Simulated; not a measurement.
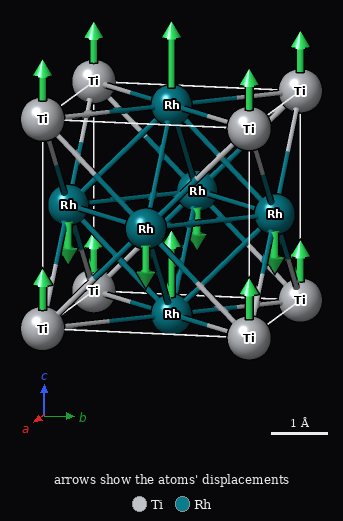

One vibrational mode of solid TiRh₃ at the zone centre. The green arrows are the displacements of the atoms (eigenvector over the root of the mass), of arbitrary overall length and sign. The picture is a ball-and-stick view of the cell of the calculation, seen slightly off an axis.

These are results of DFT PBE, scalar-relativistic, plane waves, PAW, not measurements. Settings: plane-wave cutoff 420 eV; k-point mesh 12 × 12 × 12; occupations fermi dirac; smearing width 0.15 eV; no spin polarisation.

The frequencies depend somewhat on the k-mesh and the smearing.

Q: What mode is this, and where does it lie in the spectrum?

A: This is the T₁u mode (triply degenerate; one member of the set is drawn) at 212 cm⁻¹, the highest optical level, infrared-active by symmetry. All motion is along c; the kinetic energy is shared as Rh 91 %, Ti 9 %. In this calculation the crystal has no gap, so free carriers would screen its infrared response.

Timing: the PBE phonon run behind this took 9 min of wall time on one thread of Intel Xeon Platinum 8259CL (Skylake/Cascade Lake), with a peak memory of 1.9 GiB. The host was shared, so the time is rough. The program was a development build.
